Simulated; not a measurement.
Cell and atoms:

```cif
data_structure
_symmetry_space_group_name_H-M 'P 1'
_symmetry_Int_Tables_number 1
_cell_length_a 3.5586
_cell_length_b 3.5586
_cell_length_c 15.4633
_cell_angle_alpha 90.000
_cell_angle_beta 90.000
_cell_angle_gamma 120.000
_cell_volume 169.59
loop_
_atom_site_label
_atom_site_type_symbol
_atom_site_fract_x
_atom_site_fract_y
_atom_site_fract_z
_atom_site_occupancy
Te1 Te 0.33333 0.66667 0.63266 1
Te2 Te 0.66667 0.33333 0.13266 1
Te3 Te 0.66667 0.33333 0.36734 1
Te4 Te 0.33333 0.66667 0.86734 1
W1 W 0.33333 0.66667 0.25000 1
W2 W 0.66667 0.33333 0.75000 1
```

**Before looking at a picture, describe the arrangement of atoms.**

The stoichiometry is Te₂W. The structure has P6_3/mmc (No. 194) symmetry and a primitive hexagonal lattice. In terms of structure types, this is 2H molybdenite (MoS₂) type. It has 6 atoms to the cell (4 Te, 2 W). Each Te atom is coordinated by three W in a trigonal pyramidal arrangement at 2.74 Å. W sits among six Te in a trigonal prismatic arrangement at 2.74 Å. Not all metal-metal contacts are counted. The bonds build Te2W layers parallel to (001).

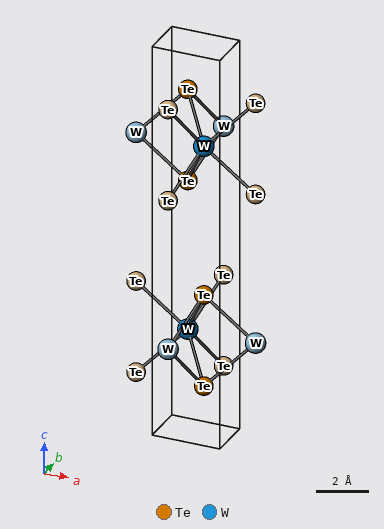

Ball-and-stick representation of a periodic structure, projected slightly off an axis. Lines trace the edges of the conventional unit cell. Atoms of adjacent cells appear where they bond to atoms in the box, in fainter colours. Colours: tellurium orange, tungsten blue.

Origin of the cell: a structure listed in the Materials Project, with elements exchanged, so it need not be a known form of the compound. This is the structure after a relaxation with DFT PBE, scalar-relativistic, plane waves, PAW.

The PBE cell relaxation behind this (6 atoms in its input) took 70 s on one thread of Intel Xeon Platinum 8375C (Ice Lake), with a peak memory of 0.59 GiB. Command: `dft run input.yaml --threads 1 --pin off --max-ram 2560MiB --backend cpu --events-out ev --progress --plain --runs-dir out`. The host was shared, and the program was a development build.
